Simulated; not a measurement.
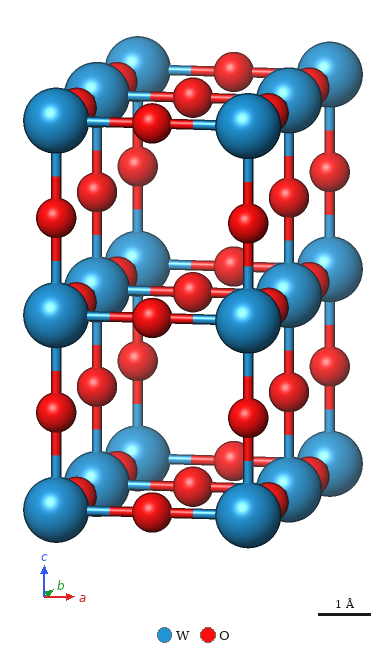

The starting point is a symmetric starting cell of WO₃. A ball-and-stick model of the cell of the calculation, repeated 1 × 2 × 2 with one cell outlined, seen from a free direction.

These are results of DFT PBEsol, scalar-relativistic, plane waves, PAW, not measurements. Set-up: plane-wave cutoff 420 eV; k-point mesh 10 × 10 × 10; occupations gaussian; smearing width 0.05 eV; no spin polarisation.

Change: The cell is strained by +1.0 % along c and −0.5 % across it (volume 0.0 %) and atoms are displaced by up to 0.04 Å (root mean square over those that move 0.03 Å) relative to the cell: O3 0.03 Å along −c, W1 0.04 Å along +c. No relaxation follows. The starting cell wasn't computed here and needn't be at equilibrium, so pressure and forces aren't due to the change alone.

Input file:
```yaml
crystal:
  lattice:
    - [3.7874782226, 0.0, 0.0]
    - [0.0, 3.7874782226, 0.0]
    - [0.0, 0.0, 3.8445712939]
  atoms:
    - { symbol: W, position: [0.0, 0.0, 0.011368891] }
    - { symbol: O, position: [0.0, 0.0, 0.5033358984] }
    - { symbol: O, position: [0.0, 0.5, -0.0073523947] }
    - { symbol: O, position: [0.5, 0.0, -0.0073523947] }
basis:
  ecutwfc: 420
kpoints:
  mp_grid: { grid: [10, 10, 10] }
hamiltonian:
  xc: pbesol
scf:
  occupations: { method: gaussian, width: 0.05 }
output:
  forces: true
  stress: true
  eigenvalues: true
  populations: true
```

Command:
```bash
dft run input.yaml --threads 1 --pin off --max-ram 1331MiB --backend cpu --events-out ev --progress --plain --runs-dir out
```

What does the calculation give for the changed structure?

The pressure is −1.5 GPa (not all of it need come from the change, since the unchanged cell can be under pressure at this level too). The principal stresses (compression positive) are −6.7 GPa along c and 1.1 GPa across it. The largest force is 0.87 eV/Å, on O2, along −c. The forces have little in common with the displacements (cosine 0.10). Among the bonded contacts that change: O–W 1.903 → 1.891 to 1.953 Å. The space group (tolerance 0.01 Å) goes from Pm-3m (No. 221) to P4mm (No. 99).

The PBEsol single point behind this (4 atoms in its input) needed 33 s of wall time on one thread (processor not recorded). The program was a development build.
